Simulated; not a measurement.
System: Mo, space group Im-3m (No. 229).

The given structure:
```yaml
crystal:
  lattice:
    - [-1.57100, 1.57100, 1.57100]
    - [1.57100, -1.57100, 1.57100]
    - [1.57100, 1.57100, -1.57100]
  atoms:
    - { symbol: Mo, position: [0.00000, 0.00000, 0.00000] }
```

Calculation: deformation of a crystal at fixed volume, lengths along the axis scaled against those across it, fractional coordinates fixed, by plane-wave density functional theory with PAW datasets, free energies less that of the undisturbed cell, pressure positive in compression; scalar-relativistic. Level: r2SCAN, no spin polarisation.

wave cutoff 500 eV; k mesh 24×24×24; occupations Gaussian; smearing width 0.15 eV; k shift (0, 0, 0) (mesh steps); start as given; path tetragonal; axis direction (0, 0, 1) (Cartesian unit vector).

Describe the result: the energy change and pressure against relative axial ratio. The relative axial ratio takes the values 0.650, 0.707, 0.780, 0.850, 0.920, 0.960, 1.000, 1.050, 1.100, 1.200, 1.300, 1.414, 1.500.

The energy change is 922 meV/atom at relative axial ratio 0.650 and 463 meV/atom at 1.500; the lowest computed point is at relative axial ratio 1.000 (0 meV/atom); the curve passes over a maximum at 1.414 (486 meV/atom) and turns down again towards the edge of the range. The pressure goes from 23.7 GPa at relative axial ratio 0.650 to 6.0 GPa at 1.500, not monotonically, with a low of 2.3 GPa at 1.000.

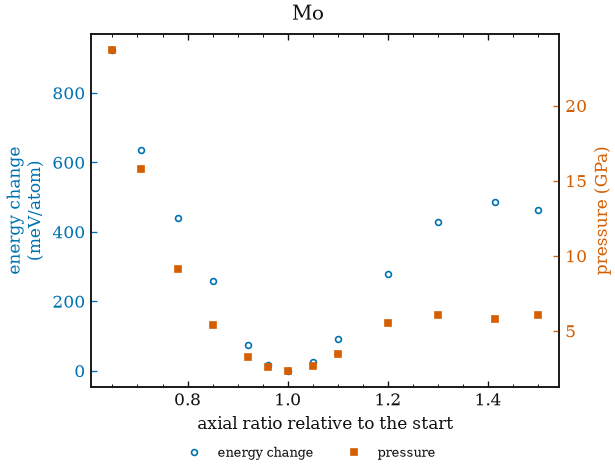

Limits of the calculation: reference crystal is not relaxed.

Run times: 13 of the runs behind this (r2SCAN single point) needed 9.2 to 33 s of wall time each (median 25 s), on one thread of Arm Neoverse V1. Launch command: `dft run input.yaml --threads 1 --pin off --max-ram 2560MiB --backend cpu --events-out ev --progress --plain --runs-dir out`. The hosts were shared, so the times are rough. The program was a development build.
